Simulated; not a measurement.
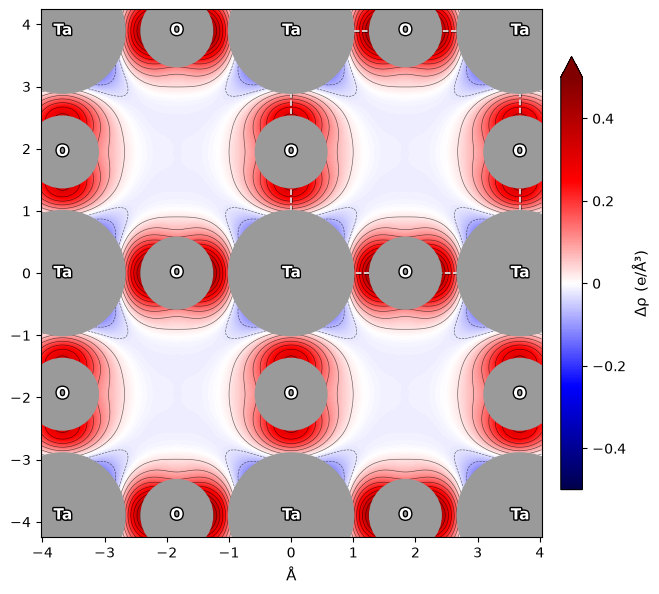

Figure. Ta2O5. Bonding charge density, ρ(crystal) − Σ ρ(neutral atoms): a map on the (001) plane of the conventional cell, with grey discs over the atomic cores. Cores are masked to 1.0 Å (Ta) and 0.6 Å (O).

Space group Pmmm; not relaxed (largest force 0.8 eV/Å); the calculation finds a residual pressure of about 3 GPa at this fixed cell.

Computed with DFT PBEsol, scalar-relativistic, plane waves, PAW.

Core electrons are frozen (PAW), so the fields are smoothed inside the atomic spheres.

Input

```
crystal:
  lattice:
    - [3.677, 0.0, 0.0]
    - [0.0, 3.897, 0.0]
    - [0.0, 0.0, 6.217]
  atoms:
    - { symbol: Ta, position: [0.5, 0.0, 0.5] }
    - { symbol: Ta, position: [0.0, 0.0, 0.0] }
    - { symbol: O, position: [0.0, 0.0, 0.319] }
    - { symbol: O, position: [0.0, 0.0, 0.681] }
    - { symbol: O, position: [0.5, 0.5, 0.5] }
    - { symbol: O, position: [0.5, 0.0, 0.0] }
    - { symbol: O, position: [0.0, 0.5, 0.0] }
basis:
  ecutwfc: 500
  fft_grid_basis: typed
kpoints:
  mp_grid: { grid: [8, 6, 4] }
hamiltonian:
  xc: pbesol
  pseudopotentials: { kind: paw }
scf:
  occupations: { method: gaussian, width: 0.05 }
output:
  forces: true
  stress: true
  eigenvalues: true
  bader: true
  write_density: true
  volumetric_format: npy
  elf: true
```

Launched as:

```sh
dft run input.yaml --threads 2 --pin off --max-ram 4096MiB --backend cpu --events-out ev --progress --plain --runs-dir out
```

The picture shows the conventional cell (a = 3.68 Å, b = 3.90 Å, c = 6.22 Å, α = 90.00°, β = 90.00°, γ = 90.00°).

**Describe the bonding charge.**

O–Ta (1.84 Å): Δρ is +0.07 e/Å³ at the midpoint (inside or at the edge of a masked core, so read it with care).
- Over the whole cell, outside the masked cores, the largest gain lies at the edge of the masked core of O, and the largest loss lies at the edge of the masked core of Ta.
- In all about 0.32 e an atom is rearranged against the free atoms.
- Bader charges: Ta +2.93 and O −1.20 to −1.10 e.

Cost of the run: 72 s on 2 threads of Arm Neoverse N1, on a shared host, peak memory 0.47 GiB.
